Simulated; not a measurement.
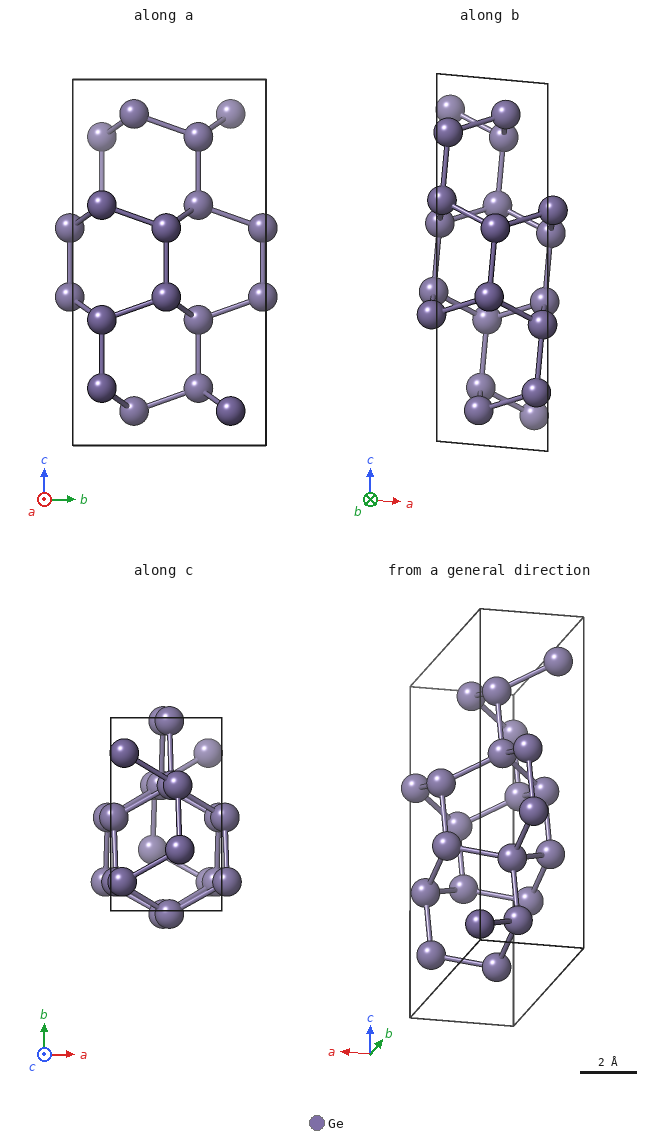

Ball-and-stick drawing of the structure, looking along the a axis, along the b axis, along the c axis and from a general direction. The conventional unit cell is outlined; an atom on or near a face, edge or corner is repeated at each equivalent position.

The lattice constants are a = 4.00 Å, b = 6.94 Å, c = 13.20 Å, α = 90.00°, β = 95.22°, γ = 90.00°.

Pairs joined by sticks: Ge–Ge up to 2.75 Å (cut-off distances).

How many atoms are there in one cell?

Answer. 16 (germanium), counting shared atoms by their share.

What are the crystal system and the lattice centring?

Answer. Base-centred monoclinic.

What is the Hermann-Mauguin symbol of the space group?

Answer. C2 (No. 5), with Ge on 4c, Ge on 4c, Ge on 4c and Ge on 4c.

The structure comes from a structure listed in the Materials Project. The cell was then strained or its atoms displaced on purpose. It was run through an electronic-structure code as a DFT input.

At this level of theory the run's own cell isn't at rest (force components up to 0.8 eV/Å), so its distances can differ from those at equilibrium, the more so the softer the solid.

Timing: the PBEsol single point behind this (8 atoms in its input) took 50 s of wall time on 2 threads of Arm Neoverse V1, with a peak memory of 1 GiB. Command: `dft run input.yaml --threads 2 --pin off --max-ram 5120MiB --backend cpu --events-out ev --progress --plain --runs-dir out`. The host was shared with other jobs. The program was a development build.
